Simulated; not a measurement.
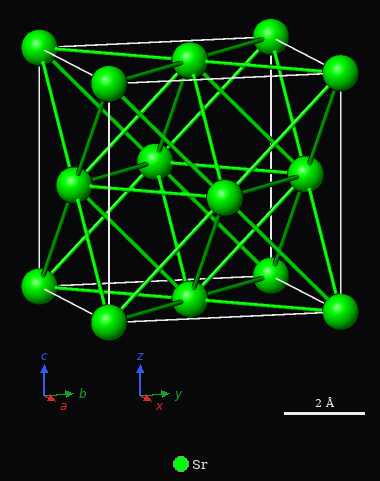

Solid Sr (Fm-3m): the ratio of the cell's length along [111] to its lengths across, counted as 1 for the reference, is changed at fixed volume (a trigonal path), with the atoms kept at their fractional coordinates. x, y and z are the Cartesian axes of the input. The picture shows the reference cell. The picture is a ball-and-stick view of the conventional cell (4 times the calculation's cell), seen slightly off an axis. Lengths and directions refer to the drawn axes.

These are results of an electronic-structure code, DFT PBEsol, scalar-relativistic, plane waves, PAW, not measurements. (plane-wave cutoff 420 eV; k-point mesh 10 × 10 × 10; occupations gaussian; smearing width 0.03 eV; no spin polarisation). Energies (free energies at the smearing named) are counted from the cell as listed in its source, which wasn't relaxed.

```xyz
1
Lattice="0.0000 3.0423 3.0423 3.0423 0.0000 3.0423 3.0423 3.0423 0.0000" Properties=species:S:1:pos:R:3 pbc="T T T"
Sr    0.0000    0.0000    0.0000
```

Q: Give the energy at each point (the relative ratio: 0.50, 0.60, 0.71, 0.85, 0.93, 1.00, 1.08, 1.20, 1.41, 1.70, 2.00).

A:
```tsv
axial ratio over its reference value	energy change (meV/atom)
0.50	373
0.60	325
0.71	210
0.85	59
0.93	10
1.00	0
1.08	9
1.20	79
1.41	304
1.70	696
2.00	1145
```

Of the computed points the lowest is at the relative ratio 1.00, 0 meV/atom. At the ends of the scan the energy is 373 meV/atom (0.50) and 1145 meV/atom (2.00). The unrelaxed reference is under a pressure of −0.9 GPa. The distortion takes the space group from Fm-3m to R-3m, except for Pm-3m at 0.50. At the relative ratio 2.00 the cell of the drawing goes a 6.085 → 6.830 Å, b 6.085 → 6.830 Å, c 6.085 → 6.830 Å, α 90.0° → 60.0°, β 90.0° → 60.0°, γ 90.0° → 60.0°.

Time and hardware: 11 of the runs behind this (PBEsol single point) needed 1.6 to 4.6 s of wall time each (median 3 s), on one thread of Arm Neoverse V2. Launch command: `dft run input.yaml --threads 1 --pin off --max-ram 2560MiB --backend cpu --events-out ev --progress --plain --runs-dir out`. The hosts were shared with other jobs. The program was a development build.
